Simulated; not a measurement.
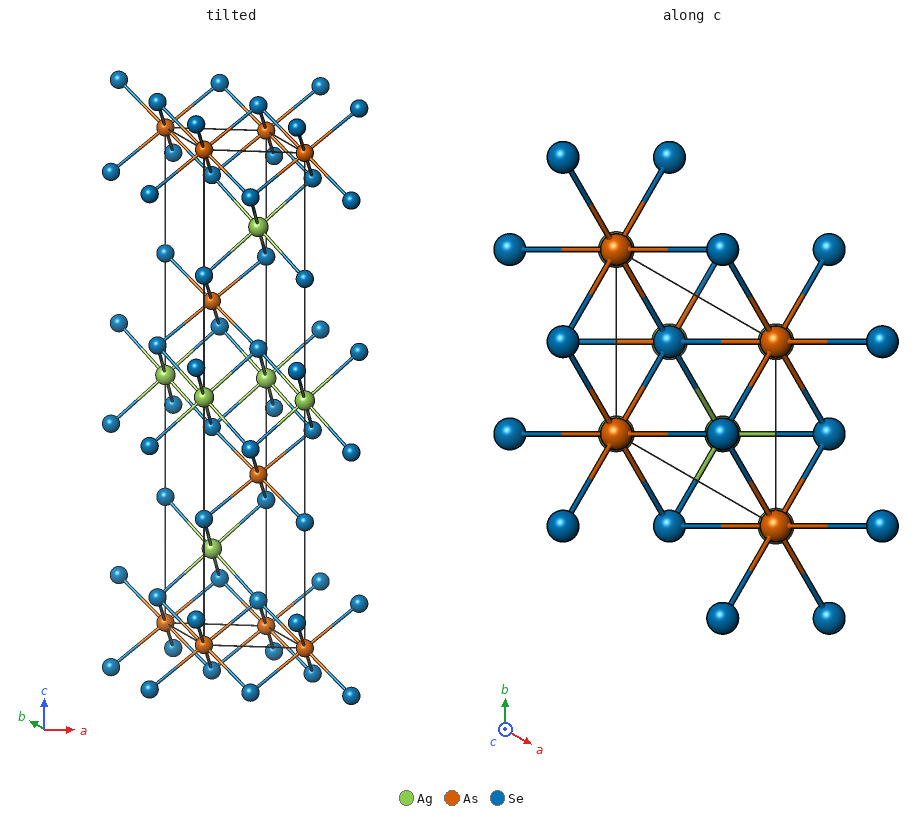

The crystal in a ball-and-stick representation, seen slightly off an axis and along the c axis. Lines trace the edges of the conventional unit cell. Some neighbours outside the box are added.

AgAsSe2, α-NaFeO₂ type, space group R-3m (No. 166), a = 3.922 Å, b = 3.922 Å, c = 19.651 Å, α = 90.00°, β = 90.00°, γ = 120.00°. Provenance: a structure as deposited in the Crystallography Open Database. Earlier steps of the study may have refined or changed the cell and positions. The program was used for an electronic-structure calculation on it.

This one geometry was computed with an electronic-structure code (DFT, plane waves, PAW) at four levels of theory: r2SCAN, PBE, LDA and PBE with spin-orbit coupling.

Q: Which level gives the highest pressure at this volume, and what does that say about its equilibrium volume?

A: Highest: PBE (0.0 GPa) and PBE with spin-orbit coupling (0.0 GPa), which points to the largest equilibrium volume. Lowest, with the smallest volume: LDA (-5.9 GPa). Levels within 0.5 GPa of each other can't be told apart.

Q: How does the band gap change with the level of theory?

A: PBE: a metal; LDA: a metal; PBE with spin-orbit coupling: a metal; r2SCAN: a gap of 0.10 eV, indirect.

Q: Collect the results in a table.

A:
| level | cutoff (eV) | k-mesh of the run's cell | gap (eV) | pressure (GPa) |
| --- | --- | --- | --- | --- |
| r2SCAN | 500 | 12×12×12 | 0.10 | -1.3 |
| PBE | 420 | 12×12×12 | metal | 0.0 |
| LDA | 420 | 12×12×12 | metal | -5.9 |
| PBE with spin-orbit coupling | 420 | 12×12×12 | metal | 0.0 |

Gaps are taken on the k-mesh, the band path or extra points of each run.

Wall time of the runs with 4 atoms in the input: PBE single point, 67 s; LDA single point, 67 s; r2SCAN single point, 2.1 min; PBE single point with spin-orbit coupling, 3.2 min. They ran on one thread of Intel Xeon 6975P-C (Granite Rapids). Launch command: `dft run input.yaml --threads 1 --pin off --max-ram 2560MiB --backend cpu --events-out ev --progress --plain --runs-dir out`. Each time covers all that its run computed. The hosts were shared, and the program was a development build.
